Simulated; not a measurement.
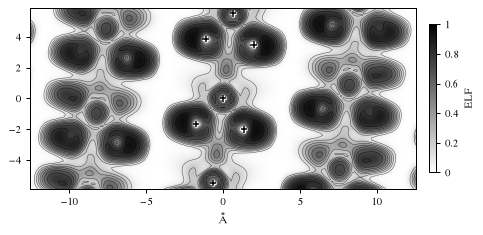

The ELF on a plane through atoms (crosses mark nuclei in the plane).

All numbers below come from an electronic-structure code, Kohn-Sham DFT of a periodic cell, RPBE, built-in PAW.

Candidates:
A. Ti$_{2}$O, a = 3.00 Å, b = 3.00 Å, c = 4.86 Å, α = 90.00°, β = 90.00°, γ = 120.00°. Space group P-3m1.
B. WS$_{2}$, a = 3.21 Å, b = 3.21 Å, c = 24.23 Å, α = 90.00°, β = 90.00°, γ = 120.00°. Space group R3m.

Which candidate gave the map?

Candidate B: WS$_{2}$ on the (111) plane of the conventional cell, which holds W and S. W–S (2.43 Å): the ELF peaks at about 0.85 in the valence shell of S, 0.8 Å from its nucleus, and is about 0.50 at the midpoint.

Run times: of two timed runs behind this (RPBE cell relaxation), the shorter needed 26 s of wall time and the longer 2.8 min, on 2 threads of Intel Xeon at 2.7 GHz. Shared hosts; development build.
